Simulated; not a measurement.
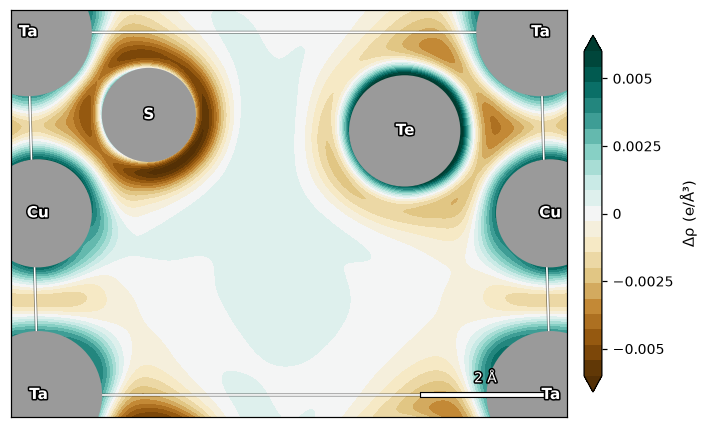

TaCu₃TeSe₂S: difference of two self-consistent densities at the same geometry, ρ(LDA) − ρ(PBEsol), on the (010) plane of the conventional cell. Grey discs cover the cores, where the PAW densities can't be compared. Cores are masked to 1.0 Å (Ta), 0.9 Å (Cu), 0.9 Å (Te), 0.8 Å (Se) and 0.7 Å (S).

Space group Cm; not relaxed (largest force 0.5 eV/Å). Spin-orbit coupling, left out here, splits and shifts the levels of such heavy elements, by tenths of an eV up to several eV. The cell comes from a database of computed structures, not from a measurement.

Both runs: unnamed code, scalar-relativistic, plane waves and PAW, same cutoff, k-points and PAW files (made with PBE).

Question: How does the change of level move the electrons?

Answer: Against PBEsol, and outside the masked cores, the largest gain lies at the edge of the masked core of Te, and the largest loss, 0.006 e/Å³, lies 0.9 Å from a sulfur nucleus.
Bader charges are Ta +1.51, Cu +0.27, Te −0.34, Se −0.60 and S −0.76 e with PBEsol and Ta +1.47, Cu +0.23, Te −0.30, Se −0.57 and S −0.72 e with LDA.
At this volume the pressure is −4 GPa with PBEsol and −6 GPa with LDA.
The gap on the mesh is 1.41 eV with PBEsol and 1.38 eV with LDA.

Run times: 2.9 min (LDA) and 3.4 min (base cell), on 2 threads of Arm Neoverse N1 (shared host).
